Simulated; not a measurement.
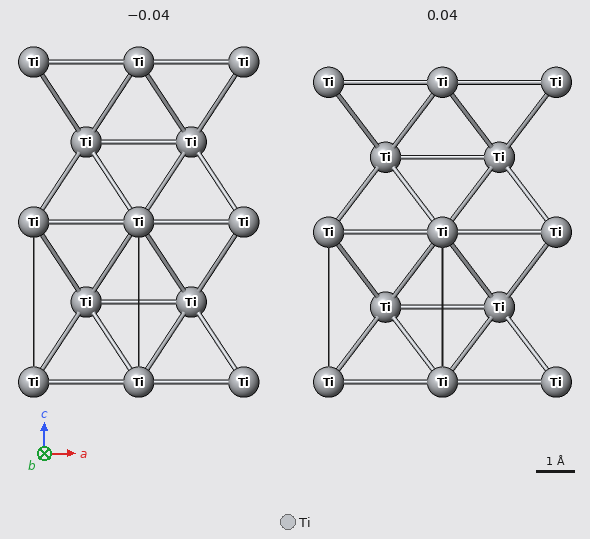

A crystal of Ti (set up in Fm-3m), under uniaxial strain along a (b, c relaxed, atoms fixed by symmetry), with energies (extrapolated to zero smearing) counted from the relaxed crystal, which is the row at zero; the cubic crystal is set up in a tetragonal cell with a = a(cubic)/√2 and c = a(cubic). The picture shows the first and the last member. A ball-and-stick model of the cell of the calculation, repeated 2 × 1 × 2 with one cell outlined, seen along the b axis.

Computed with an electronic-structure code: DFT PBE, scalar-relativistic, plane waves, PAW. Set-up: plane-wave cutoff 420 eV; k-point mesh 14 × 14 × 10; occupations gaussian; smearing width 0.1 eV; no spin polarisation; force threshold 0.008 eV/Å.

| strain | energy (meV/atom) | a (Å) | b (Å) | c (Å) |
| --- | --- | --- | --- | --- |
| −0.04 | 8.38 | 2.791 | 2.893 | 4.251 |
| −0.02 | ? | ? | ? | ? |
| 0.0 | 0.00 | 2.908 | 2.908 | 4.112 |
| 0.02 | 1.94 | 2.966 | 2.917 | 4.040 |
| 0.04 | 7.53 | 3.024 | 2.919 | 3.982 |

Q: Estimate the missing row from the others, and compare with the calculation.

A: A parabola through three neighbouring rows (−0.04, 0.0, 0.02) gives, with Lagrange weights, (0.3333)(8.38) + (1.0000)(0.00) + (−0.3333)(1.94) = 2.15 meV/atom. The calculation gives 1.23 meV/atom (a = 2.849 Å, b = 2.896 Å, c = 4.188 Å). The estimate is 0.92 meV/atom too high. The miss is large: three rows don't fix the curve here, or the series isn't smooth. From the first member to the last: Ti–Ti 2.791 → 3.024 Å, Ti–Ti 2.926 → 2.895 Å, Ti–Ti 2.893 → 2.919 Å.

The whole series:

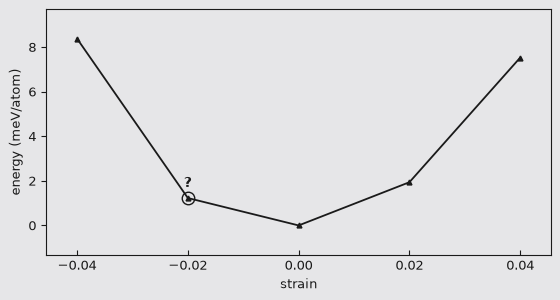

Wall time of the runs with 2 atoms in the input, where recorded: PBE single point, 8 s; PBE cell relaxation (4 runs), 92 s to 2 min each. They ran on one thread (processor not recorded). The times give a sense of scale, and aren't a controlled comparison. The program was a development build.
